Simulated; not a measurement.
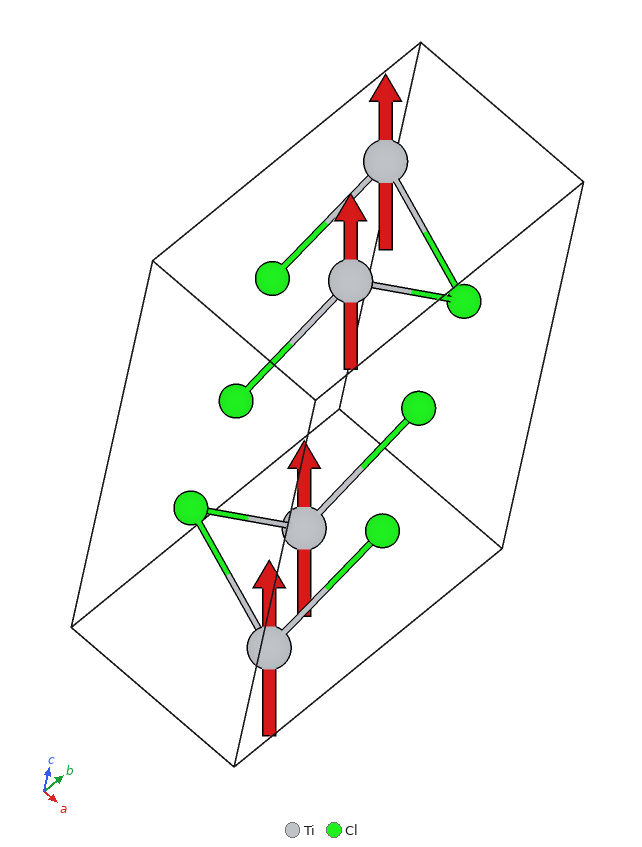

Shown here is a ball-and-stick view of the crystal, taken slightly off an axis. The wireframe shows the simulation cell. Arrows are the site magnetic moments above 0.25 μB (those induced on non-metal atoms are left out); longer means larger, and red and blue are up and down (without spin-orbit coupling the axis itself is arbitrary).

This is the state reached for TiCl3. Method: DFT PBE+D3(BJ), scalar-relativistic, plane waves, PAW; E_cut = 420 eV, the zone sampled with 6×6×6 points, Gaussian smearing of 0.1 eV, collinear spins.

How are the moments ordered?

Ferromagnetic (within this cell). Site moments: 2 Ti +0.8 μB. The net spin moment of the whole cell is 2.0 μB, including what lies between the atoms and on sites without an arrow.

Its origin is a structure as deposited in the Crystallography Open Database. Earlier steps of the study may have refined or changed the cell and positions. A calculation with the program used it as input.

Time and hardware: a run of the PBE+D3(BJ) single point behind this (8 atoms in its input) needed 64 s (wall time) on one thread of Arm Neoverse V1, with a peak memory of 0.71 GiB. The host was shared with other jobs. The program was a development build.
